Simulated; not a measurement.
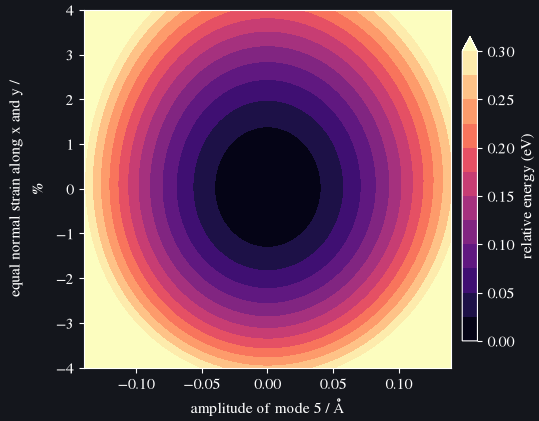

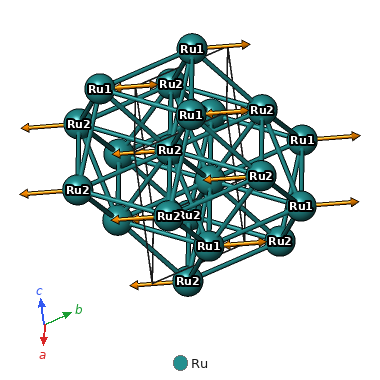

Energy landscape of Ru (P6_3/mmc, No. 194; 2 atoms in the cell). The energy is mapped over a normal mode and a strain (zone-centre modes of the 2-atom cell of this scan) (x along [1 0 0], y along [1 2 0], z along [0 0 1] of the conventional cell). The first coordinate is: amplitude of mode 5 (202 cm⁻¹), largest displacement in the unstrained cell; the second: equal normal strain along x and y. Nothing is relaxed (the pattern is fixed in fractional coordinates). The grid has 7 × 7 points. Points are written as (first, second). Energies are in eV per cell, from the lowest grid point. Computed with an electronic-structure code, DFT PBEsol, scalar-relativistic, plane waves, PAW. Settings: cutoff 420 eV, k-mesh 18×18×10 in the order of the run's cell vectors, gaussian smearing 0.15 eV, no spin polarisation.

The picture shows filled contours, one colour for all values above the top of the scale. Between grid points the surface is interpolated. The second picture is the structure at the lowest point

### Summarise what can be read from the map.

The lowest grid point is at (0.000 Å, 0.00 %). No other kind of well shows on this grid. The highest grid point, (−0.140 Å, −4.00 %), lies 0.568 eV above the lowest.

Time for the 49 points that were run: 5.6 min on 1 thread of Intel(R) Xeon(R) 6975P-C (Granite Rapids), on a shared host.

PAW datasets: the set soft_1.
